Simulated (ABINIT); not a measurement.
System: TiPt, space group Pm-3m (No. 221).

The given structure:
```yaml
crystal:
  lattice:
    - [3.19200, 0.00000, 0.00000]
    - [0.00000, 3.19200, 0.00000]
    - [0.00000, 0.00000, 3.19200]
  atoms:
    - { symbol: Pt, position: [0.00000, 0.00000, 0.00000] }
    - { symbol: Ti, position: [0.50000, 0.50000, 0.50000] }
```

Calculation (ABINIT 10.8.3): plane-wave DFT, no spin polarisation; energies at scaled volumes of the given cell, shape and fractions fixed, counted from the fit's minimum, third-order Birch-Murnaghan fit. Level: PBE.

```
       setting             value
        k mesh             8×8×8
   occupations       Fermi–Dirac
smearing width           0.05 eV
    potentials  SPMS NC PBE v1.0
   wave cutoff          816.3 eV
```

Predict the energy and pressure against volume. The volume takes the values 15.29, 15.61, 15.94, 16.26, 16.59, 16.91, 17.24 Å³/atom.

A third-order Birch–Murnaghan fit gives V0 = 16.08 Å³/atom, B0 = 183 GPa and B′ = 4.6. The energy is 24.83 meV/atom at volume 15.29 Å³/atom and 41.54 meV/atom at 17.24 Å³/atom; the lowest computed point is at volume 15.94 Å³/atom (0.78 meV/atom), in a single well. The pressure falls from 10.45 GPa at volume 15.29 Å³/atom to −10.82 GPa at 17.24 Å³/atom, and changes sign near 16.09 Å³/atom.

```tsv
volume (Å³/atom)	energy (meV/atom)	pressure (GPa)
15.29	24.83	10.45
15.61	8.38	5.84
15.94	0.78	1.71
16.26	1.10	-1.97
16.59	8.49	-5.26
16.91	22.20	-8.20
17.24	41.54	-10.82
```

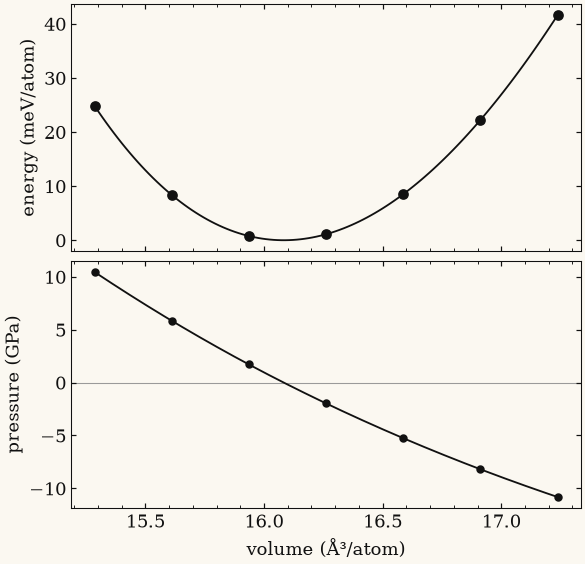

Note: pressures at fixed basis lie under the slope of the energies; spin-orbit coupling left out, heavy elements.

The PBE equation of state behind this (2 atoms in its input) needed 3.6 min on one thread of Intel Xeon Platinum 8488C (Sapphire Rapids). Command: `abinit run.abi > log 2>&1`. The host was shared with other jobs, which can slow a run.
